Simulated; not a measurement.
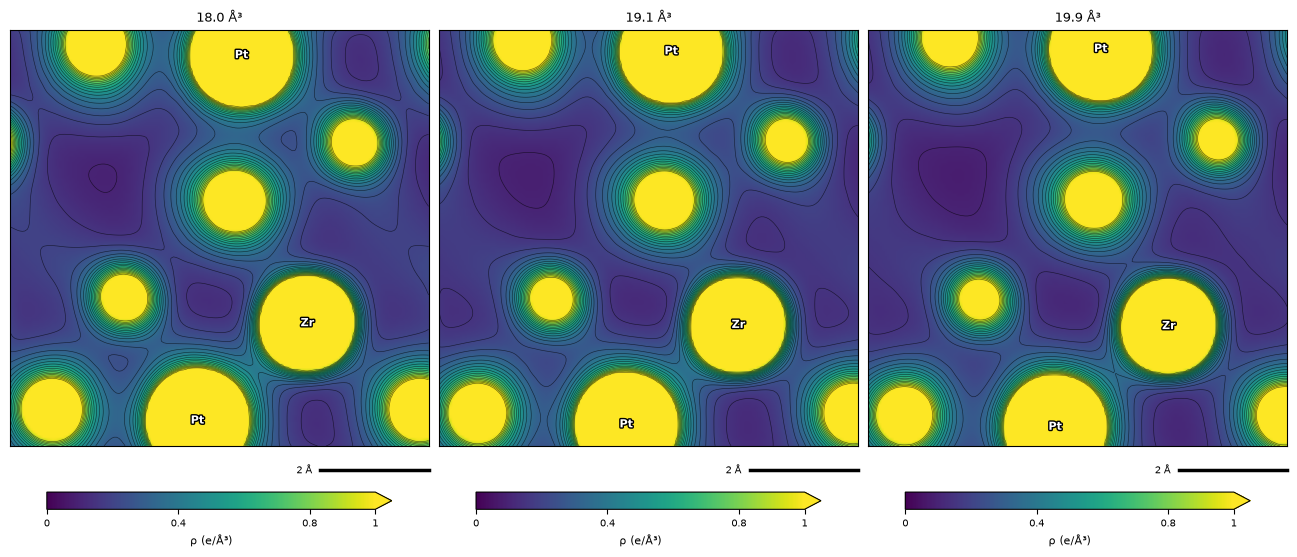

ZrPt. The valence electron density of cells scaled evenly to different volumes (given per atom above each panel), on the (111) plane of each (indices in the axes of the cell below), at one length scale and on one colour scale.

A structure from a database of computed crystals, not necessarily the ambient phase.

The calculation used Kohn-Sham DFT of a periodic cell, PBE, built-in PAW.

The largest cell:

```cif
data_structure
_symmetry_space_group_name_H-M 'P 1'
_symmetry_Int_Tables_number 1
_cell_length_a 5.5514
_cell_length_b 5.5514
_cell_length_c 4.3388
_cell_angle_alpha 90.000
_cell_angle_beta 90.000
_cell_angle_gamma 143.483
_cell_volume 79.57
loop_
_atom_site_label
_atom_site_type_symbol
_atom_site_fract_x
_atom_site_fract_y
_atom_site_fract_z
_atom_site_occupancy
Pt1 Pt 0.40774 0.59226 0.25000 1
Pt2 Pt 0.59226 0.40774 0.75000 1
Zr1 Zr 0.14125 0.85875 0.25000 1
Zr2 Zr 0.85875 0.14125 0.75000 1
```

| volume (Å³/atom) | Zr–Pt contact in the plane (Å) | ρ at its midpoint (e/Å³) | pressure (GPa) | 
| --- | --- | --- | --- |
| 17.98 | 2.717 | 0.421 | 15.0 | 
| 19.13 | 2.773 | 0.383 | 2.3 | 
| 19.51 | 2.792 | ? | ? | 
| 19.89 | 2.810 | 0.362 | −4.2 | 

Question: What values belong in the row with question marks?

Answer: Over the known rows ln ρ falls by 1.63 per Å of Zr–Pt distance (a least-squares line), which gives 0.372 e/Å³ at 2.792 Å; the calculation gives 0.373 e/Å³. For the pressure, a straight line in volume between the neighbouring rows gives −1.0 GPa; the calculation gives −1.1.

Time and hardware: 4 timed runs behind this (PBE single point; inputs of 4 atoms) took 5.8 to 6.1 s of wall time each, on 2 threads of Arm Neoverse V2. Launch command: `dft run input.yaml --threads 2 --pin off --max-ram 5120MiB --backend cpu --events-out ev --progress --plain --runs-dir out`. The hosts were shared, and the program was a development build.
